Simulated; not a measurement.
# NiSi2: one change and its effect

System: NiSi2 (3 atoms in the cell).
Method of run A: DFT PBE, scalar-relativistic, plane waves, PAW, no spin polarisation.

The structure derives from an entry of the Crystallography Open Database. Text and figures count atoms from 1; the logs count them from 0 in places.

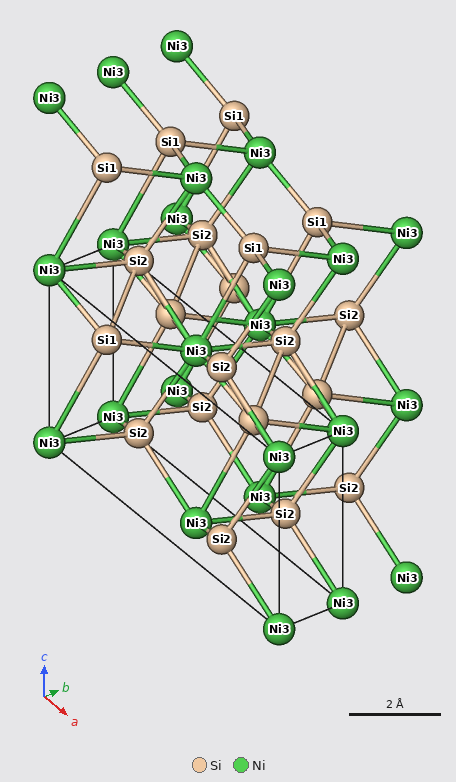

The structure (ball-and-stick view of the cell 2 times as large as that of the calculation, set on its symmetry axes, repeated 1 × 2 × 2, seen slightly off an axis; atoms are numbered from 1 in the order of the input). An atom can appear more than once, as a periodic image.

The input, run A:
```yaml
crystal:
  lattice:
    - [0.0, 2.7234129054, 2.7234129054]
    - [2.7234129054, 0.0, 2.7234129054]
    - [2.7234129054, 2.7234129054, 0.0]
  atoms:
    - { symbol: Si, position: [0.25, 0.25, 0.1331620241] }
    - { symbol: Si, position: [0.75, 0.75, 0.75] }
    - { symbol: Ni, position: [0.0, 0.0, 0.0] }
basis:
  ecutwfc: 420
kpoints:
  mp_grid: { grid: [16, 16, 16] }
hamiltonian:
  xc: pbe
scf:
  occupations: { method: gaussian, width: 0.15 }
output:
  forces: true
  stress: true
  eigenvalues: true
```

Command:
```bash
dft run input.yaml --threads 2 --pin off --max-ram 5120MiB --backend cpu --events-out ev --progress --plain --runs-dir out
```

Hardware: 2 threads of Intel Xeon @ 2.70GHz, 189 GiB of memory available, shared host.

Output, shortened to warnings, some set-up lines, iterations and results (run A):
```
Basis set: ecut = 420 eV, 749 PW (Γ), exchange–correlation on 54×54×54 points (8 copies of the dense FFT grid, shifted against one another)
Symmetry: 2 space group operations
k-points: 1098 of 4096 (time reversal used)
Initial density: superposition of atomic densities (neutral atoms: chi_scale 0, normalization atom), corrected by the library's trained network
[...]
SCF iter   1: F=—  HF=-7111.579888 eV  |F-HF|=—  |Δ(HF+E_count)|=         —  Δρ=7.06e-3  dr2=1.37e-2  ethr=1.77e-3  ⟨swp⟩=5.0  Hψ=97238  notcnv=0
SCF iter   2: F=—  HF=-7111.578977 eV  |F-HF|=—  |Δ(HF+E_count)|=   9.11e-4  Δρ=2.81e-3  dr2=2.65e-3  ethr=5.28e-5  ⟨swp⟩=1.0  Hψ=27541  notcnv=0
SCF iter   3: F=—  HF=-7111.578806 eV  |F-HF|=—  |Δ(HF+E_count)|=   1.71e-4  Δρ=6.68e-4  dr2=2.48e-4  ethr=1.02e-5  ⟨swp⟩=1.0  Hψ=18722  notcnv=0
SCF iter   4: F=—  HF=-7111.578847 eV  |F-HF|=—  |Δ(HF+E_count)|=   4.04e-5  Δρ=3.82e-4  dr2=6.87e-5  ethr=9.56e-7  ⟨swp⟩=2.5  Hψ=29588  notcnv=0
SCF iter   5: F=—  HF=-7111.578866 eV  |F-HF|=—  |Δ(HF+E_count)|=   1.98e-5  Δρ=1.25e-4  dr2=5.65e-6  ethr=2.64e-7  ⟨swp⟩=2.5  Hψ=26645  notcnv=0
SCF iter   6: F=—  HF=-7111.578868 eV  |F-HF|=—  |Δ(HF+E_count)|=   1.78e-6  Δρ=3.43e-5  dr2=5.90e-7  ethr=2.17e-8  ⟨swp⟩=2.3  Hψ=24518  notcnv=0
SCF iter   7: F=-7111.578868 eV  HF=-7111.578868 eV  |F-HF|=1.64e-8  |Δ(HF+E_count)|=   3.47e-7  Δρ=1.38e-5  dr2=7.13e-8  ethr=3.85e-10  ⟨swp⟩=6.0  Hψ=94038  notcnv=0
SCF 1 converged in 7 iterations: F = -7111.578868 eV  dr2 = 7.13e-8
SCF converged after 7 iterations
Free energy (F): -7111.578868 eV
Harris-Foulkes:  -7111.578868 eV  (|F-HF|=1.64e-8)
Internal energy: -7111.566725 eV  (E = F + TS)
E sigma→0 (E₀):  -7111.572797 eV
Entropy (-TS):   -0.012144 eV (-4.048 meV/atom)
Fermi energy:    12.792651 eV
--- Per-component energies (eV) ---
  E_band       = -354.211847
  E_kinetic    = 371.961958
  E_local      = -4962.494521  (includes V_loc(G=0)·N_el)
  E_nonlocal   = 682.294602
  E_hartree    = 2144.392533
  E_xc         = -199.453680
  E_vxc        = -208.658314  (∫ρ·V_xc dr)
  E_paw        = -2652.804574  (= ΣΔE_a)
  E_vpaw       = -526.081063  (= ΣTr[D̂ρ^β])
  E_aug_tail   = 0.000568  (compensation charges beyond the density's cutoff)
  E_ewald      = -2495.463611
  E_smearing   = -0.012144  (= −TS)
  E_closure    = 0.000000  (closes the sum)
  Σ components = -7111.578868   (vs F -7111.578868, Δ=0.00e0)
--- Forces (eV/Å), atoms counted from 1 ---
  atom   1  Si     2.83909726     2.83909726     1.82442017
  atom   2  Si    -0.97934470    -0.97934470     0.15200345
  atom   3  Ni    -1.85982096    -1.85982096    -1.97643982
  max |Σ_I F_I| component: 6.84e-5 eV/Å
--- Stress (GPa, compression-positive) ---
       10.569068       7.083063      10.685978
        7.083063      10.569068      10.685978
       10.685977      10.685977       9.444741
  P = ⅓ Tr σ = 10.1943 GPa (101.943 kbar)
```

Run B used a changed input.

The two runs side by side:

| quantity | run A | run B |
| --- | --- | --- |
| outcome | converged | converged |
| free energy per atom (eV) | −2370.5263 | −2370.7384 |
| energy per atom, smearing taken to zero (eV) | −2370.5243 | −2370.7367 |
| gap on the mesh (eV) | 0.00 | 0.00 |
| pressure (GPa) | 10.19 | 2.39 |
| largest force (eV/Å) | 4.410 | 1.807 |
| SCF iterations | 7 | 7 |
| irreducible k-points | 1098 | 1098 |
| plane waves at Γ | 749 | 749 |
| wall time (shared host) | 34 s | 29 s |

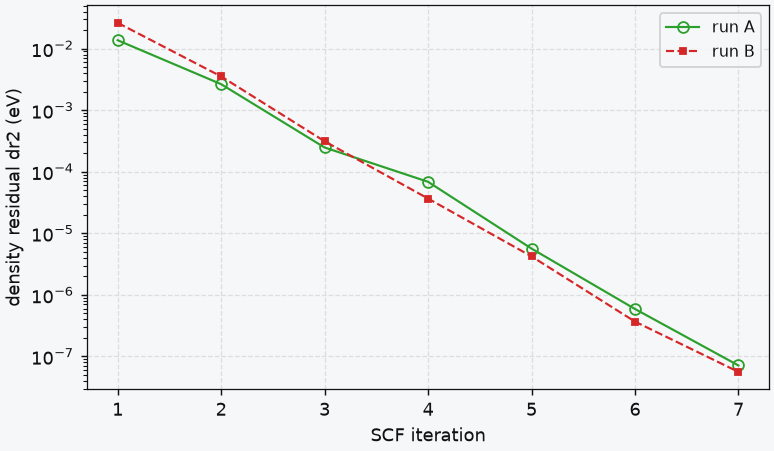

Convergence of the two runs: density residual dr2 against the SCF iteration. Run A takes 7 iterations in all, and run B takes 7.

Which change of the input explains these differences?

The change (lines with − go, lines with + come):
```diff
-    - { symbol: Si, position: [0.25, 0.25, 0.1331620241] }
+    - { symbol: Si, position: [0.25, 0.25, 0.191581012] }
```

With the same functional and potentials, run B lies 212.1 meV per atom lower. The pressure goes from 10.19 to 2.39 GPa. The largest force goes from 4.410 to 1.807 eV/Å. The number of SCF iterations is the same.

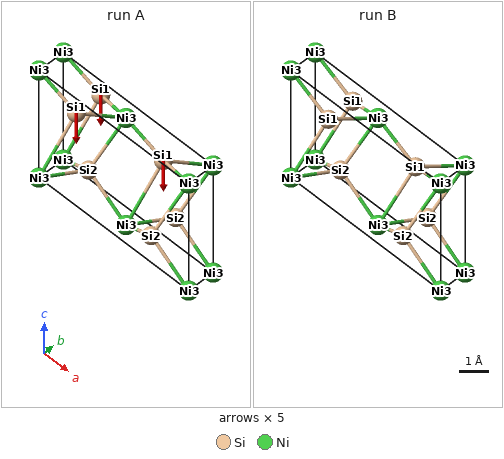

The two input geometries at one scale (ball-and-stick view of the cell 2 times as large as that of the calculation, set on its symmetry axes, seen slightly off an axis). The red arrows on the first give the shifts of the atoms relative to the cell, magnified 5 times. Si1 moves most: 0.22 Å. Ni stays in place. The cell doesn't change. Among the contacts that change: Si1–Ni3 2.738 → 2.546 Å, Si1–Si2 2.426 → 2.569 Å.

Output, shortened to warnings, some set-up lines, iterations and results (run B):
```
Basis set: ecut = 420 eV, 749 PW (Γ), exchange–correlation on 54×54×54 points (8 copies of the dense FFT grid, shifted against one another)
Symmetry: 2 space group operations
k-points: 1098 of 4096 (time reversal used)
Initial density: superposition of atomic densities (neutral atoms: chi_scale 0, normalization atom), corrected by the library's trained network
[...]
SCF iter   1: F=—  HF=-7112.217543 eV  |F-HF|=—  |Δ(HF+E_count)|=         —  Δρ=9.55e-3  dr2=2.63e-2  ethr=1.77e-3  ⟨swp⟩=5.0  Hψ=95947  notcnv=0
SCF iter   2: F=—  HF=-7112.215569 eV  |F-HF|=—  |Δ(HF+E_count)|=   1.97e-3  Δρ=3.10e-3  dr2=3.54e-3  ethr=1.01e-4  ⟨swp⟩=1.0  Hψ=27450  notcnv=0
SCF iter   3: F=—  HF=-7112.215255 eV  |F-HF|=—  |Δ(HF+E_count)|=   3.14e-4  Δρ=7.99e-4  dr2=3.13e-4  ethr=1.36e-5  ⟨swp⟩=1.0  Hψ=18649  notcnv=0
SCF iter   4: F=—  HF=-7112.215278 eV  |F-HF|=—  |Δ(HF+E_count)|=   2.31e-5  Δρ=2.96e-4  dr2=3.67e-5  ethr=1.20e-6  ⟨swp⟩=2.5  Hψ=29467  notcnv=0
SCF iter   5: F=—  HF=-7112.215293 eV  |F-HF|=—  |Δ(HF+E_count)|=   1.49e-5  Δρ=8.12e-5  dr2=4.22e-6  ethr=1.41e-7  ⟨swp⟩=2.2  Hψ=23583  notcnv=0
SCF iter   6: F=—  HF=-7112.215295 eV  |F-HF|=—  |Δ(HF+E_count)|=   2.49e-6  Δρ=2.32e-5  dr2=3.68e-7  ethr=1.62e-8  ⟨swp⟩=2.2  Hψ=27069  notcnv=0
SCF iter   7: F=-7112.215295 eV  HF=-7112.215295 eV  |F-HF|=3.22e-8  |Δ(HF+E_count)|=   1.55e-7  Δρ=1.20e-5  dr2=5.61e-8  ethr=3.85e-10  ⟨swp⟩=5.7  Hψ=86441  notcnv=0
SCF 1 converged in 7 iterations: F = -7112.215295 eV  dr2 = 5.61e-8
SCF converged after 7 iterations
Free energy (F): -7112.215295 eV
Harris-Foulkes:  -7112.215295 eV  (|F-HF|=3.22e-8)
Internal energy: -7112.204694 eV  (E = F + TS)
E sigma→0 (E₀):  -7112.209995 eV
Entropy (-TS):   -0.010601 eV (-3.534 meV/atom)
Fermi energy:    12.848186 eV
--- Per-component energies (eV) ---
  E_band       = -352.236224
  E_kinetic    = 369.863513
  E_local      = -4942.191429  (includes V_loc(G=0)·N_el)
  E_nonlocal   = 680.275802
  E_hartree    = 2136.144448
  E_xc         = -198.952475
  E_vxc        = -208.040312  (∫ρ·V_xc dr)
  E_paw        = -2651.779043  (= ΣΔE_a)
  E_vpaw       = -524.412854  (= ΣTr[D̂ρ^β])
  E_aug_tail   = 0.000551  (compensation charges beyond the density's cutoff)
  E_ewald      = -2505.566061
  E_smearing   = -0.010601  (= −TS)
  E_closure    = 0.000000  (closes the sum)
  Σ components = -7112.215295   (vs F -7112.215295, Δ=0.00e0)
--- Forces (eV/Å), atoms counted from 1 ---
  atom   1  Si     1.24694669     1.24694669     0.39614607
  atom   2  Si    -0.46086956    -0.46086956     0.04604732
  atom   3  Ni    -0.78610965    -0.78610965    -0.44219488
  max |Σ_I F_I| component: 3.25e-5 eV/Å
--- Stress (GPa, compression-positive) ---
        2.594128       2.010584       4.587569
        2.010584       2.594128       4.587569
        4.587570       4.587570       1.996263
  P = ⅓ Tr σ = 2.3948 GPa (23.948 kbar)
```

For both runs: The run has no spin polarisation, so a magnetic state may lie lower. For run A: The cell is under a pressure of 10.2 GPa at this level, so it is not at its volume of zero pressure.
